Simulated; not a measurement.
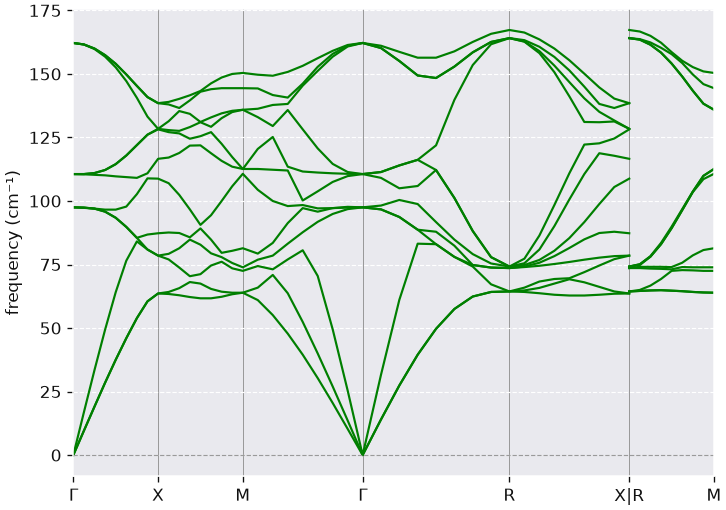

The plot gives the computed phonon dispersion along Γ–X–M–Γ–R–X|R–M for Ag₃Au, space group Pm-3m (No. 221). Imaginary frequencies are drawn as negative.

Starting cell:
```
CELL_PARAMETERS angstrom
4.11966 0.00000 0.00000
0.00000 4.11966 0.00000
0.00000 0.00000 4.11966
ATOMIC_POSITIONS crystal
Ag 0.50000 0.00000 0.50000
Ag 0.00000 0.50000 0.50000
Ag 0.50000 0.50000 0.00000
Au 0.00000 0.00000 0.00000
```

How it was computed, with an electronic-structure code: harmonic phonon frequencies at points of high symmetry, interpolated from the force constants of a q mesh with the long-range term in polar insulators, imaginary frequencies are negative; plane waves with PAW datasets, Γ-centred k mesh. Level: PBE, no spin polarisation.

| setting | value |
| --- | --- |
| wave cutoff | 420 eV |
| k mesh | 10×10×10 |
| occupations | Fermi–Dirac |
| smearing width | 0.15 eV |
| volume relative to the relaxed cell | 0.98 |
| phonon method | linear response |
| q mesh | 2×2×2 |

This calculation gives: highest frequency on the path 167.3 cm⁻¹ and lowest frequency at R 64.4 cm⁻¹.

Now the cell is expanded by 2.0 % in volume, to 17.84 Å³/atom. How do these quantities change?

The highest frequency on the path falls from 167.3 to 158.3 cm⁻¹ (−5.4 %) and the lowest frequency at R falls from 64.4 to 62.0 cm⁻¹ (−3.7 %). The shift of the highest frequency on the path amounts to a Grüneisen parameter of 2.74.

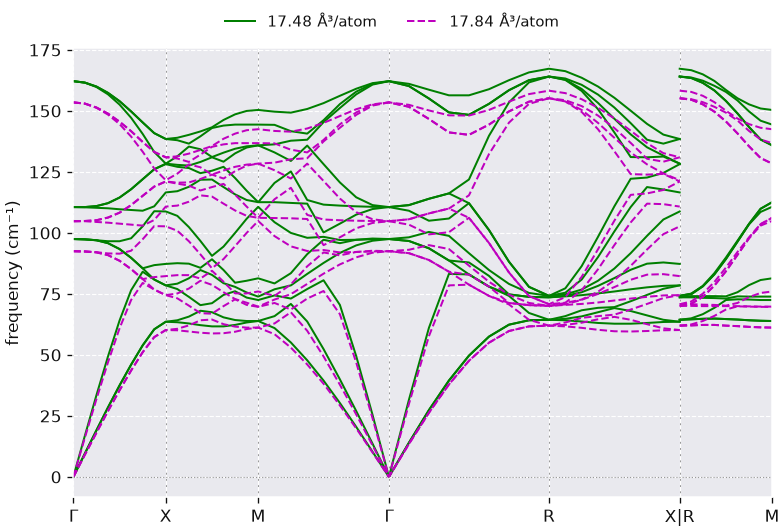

The two results together.

For both, limits of the calculation: metal sensitive to the k mesh.

Two timed runs behind this (PBE phonon) took 11 min of wall time each, on 2 threads of AMD EPYC 7R43 (Zen 3). Launch command: `dft run input.yaml --threads 2 --pin off --max-ram 6144MiB --backend cpu --events-out ev --progress --plain --runs-dir out`. The hosts were shared, so the times are rough. The program was a development build.
